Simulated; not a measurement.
System: AlGa₃N₄, space group P-43m (No. 215).

The given structure:
```yaml
crystal:
  lattice:
    - [4.46534, 0.00000, 0.00000]
    - [0.00000, 4.46534, 0.00000]
    - [0.00000, 0.00000, 4.46534]
  atoms:
    - { symbol: Al, position: [0.00000, 0.00000, 0.00000] }
    - { symbol: Ga, position: [0.50000, 0.50000, 0.00000] }
    - { symbol: Ga, position: [0.50000, 0.00000, 0.50000] }
    - { symbol: Ga, position: [0.00000, 0.50000, 0.50000] }
    - { symbol: N, position: [0.75535, 0.75535, 0.24465] }
    - { symbol: N, position: [0.75535, 0.24465, 0.75535] }
    - { symbol: N, position: [0.24465, 0.75535, 0.75535] }
    - { symbol: N, position: [0.24465, 0.24465, 0.24465] }
```

Method: all atoms of one element of a crystal moved along a line, all else fixed, by plane-wave density functional theory with PAW datasets, free energies less that of the undisturbed cell; scalar-relativistic. Level: r2SCAN, no spin polarisation.

wave cutoff 500 eV; k mesh 6×6×6; occupations Gaussian; smearing width 0.05 eV; k shift (0, 0, 0) (mesh steps); start relaxed; moved element Ga; direction (0.7071, −0.7071, 0) (Cartesian unit vector).

The points at displacement −0.075, −0.025, 0.05 and 0.1 follow from computed ones by symmetry.

What does the calculation give for the energy change against displacement? The displacement takes the values −0.1000, −0.0750, −0.0500, −0.0250, 0.0000, 0.0125, 0.0250, 0.0375, 0.0500, 0.0625, 0.0750, 0.0875, 0.1000 Å.

The energy rises on both sides of the starting structure, which is therefore the lowest of these points. The energy change is 0.2209 eV/cell at displacement −0.1000 Å and 0.2209 eV/cell at 0.1000 Å; the lowest computed point is at displacement 0.0000 Å (0.0000 eV/cell). The harmonic force constant k (E = k x²/2 near the start) is 43.8 eV/Å².

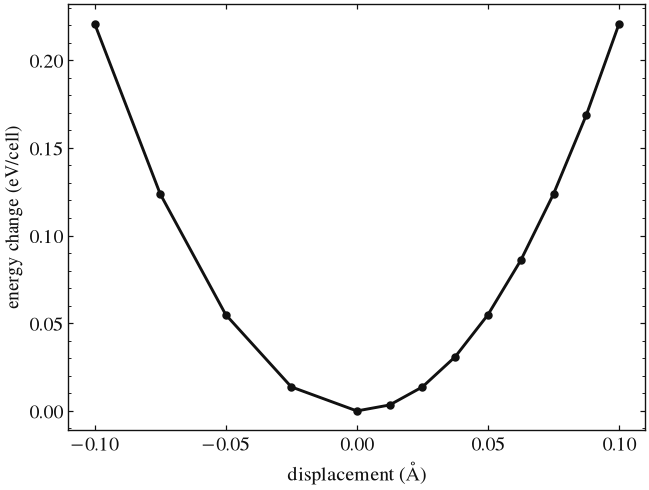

Timing: 9 of the runs behind this (r2SCAN single point; inputs of 8 atoms) took 9 to 24 s of wall time each (median 24 s), on 2 threads of Arm Neoverse V2. Launch command: `dft run input.yaml --threads 2 --pin off --max-ram 5120MiB --backend cpu --events-out ev --progress --plain --runs-dir out`. The hosts were shared with other jobs. The program was a development build.
